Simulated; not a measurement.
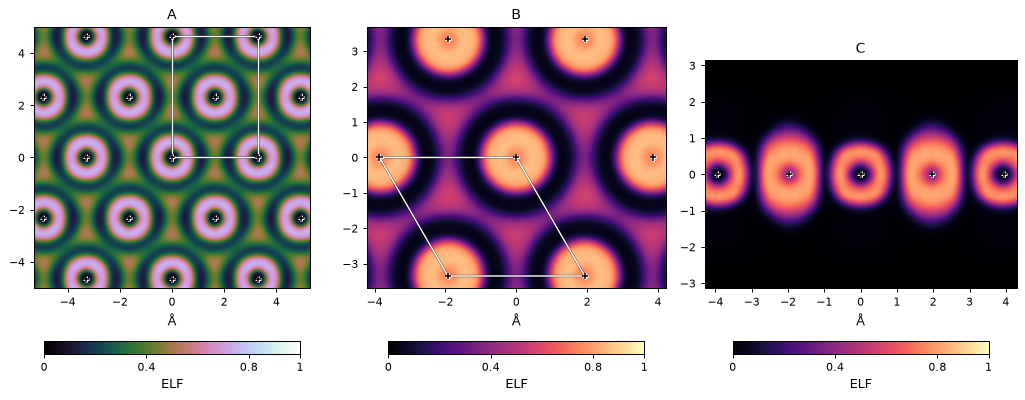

The ELF of 3 systems, each on a plane through atoms (crosses mark nuclei in the plane).

Computed with an electronic-structure code, DFT, r2SCAN, PAW with the program's default frozen-core files, scalar-relativistic; relaxation of cell and atoms.

System 1: Ca, the (001) plane of the conventional cell. Space group P6₃/mmc.

```yaml
crystal:
  lattice:
    - [3.86317, 0.00000, 0.00000]
    - [-1.93158, 3.34560, 0.00000]
    - [0.00000, 0.00000, 6.37610]
  atoms:
    - { symbol: Ca, position: [0.33333, 0.66667, 0.25000] }
    - { symbol: Ca, position: [0.66667, 0.33333, 0.75000] }
```

System 2: ScF$_{3}$, the (011) plane of the conventional cell. Space group Pm-3m; computed pressure about 7 GPa in this cell.

System 3: Ta, the (011̄) plane of the conventional cell. Space group Im-3m; computed without spin polarisation.

```yaml
crystal:
  lattice:
    - [3.30015, 0.00000, 0.00000]
    - [0.00000, 3.30015, 0.00000]
    - [0.00000, 0.00000, 3.30015]
  atoms:
    - { symbol: Ta, position: [0.00000, 0.00000, 0.00000] }
    - { symbol: Ta, position: [0.50000, 0.50000, 0.50000] }
```

> Which map belongs to which system?

Panel A is system 3, Ta: the plane holds Ta. Ta–Ta (2.86 Å): the ELF is about 0.30 at the midpoint (no shared electron pair shows on this line). Panel B is system 1, Ca: the plane holds Ca. Ca–Ca (3.86 Å): the ELF is about 0.35 at the midpoint (no shared electron pair shows on this line). Panel C is system 2, ScF$_{3}$: the plane holds Sc and F. Sc–F (1.97 Å): the ELF peaks at about 0.80 in the valence shell of F, 0.6 Å from its nucleus, and drops to about 0.10 between the two atoms (no localised pair shows between them).

Time and hardware: 3 timed runs behind this (r2SCAN relaxation) took 24 to 50 s of wall time each, on one thread of Intel Xeon Platinum 8488C (Sapphire Rapids). Launch command: `dft run input.yaml --threads 1 --pin off --max-ram 3072MiB --backend cpu --events-out ev --progress --plain --runs-dir out`. The hosts were shared with other jobs. The program was a development build.
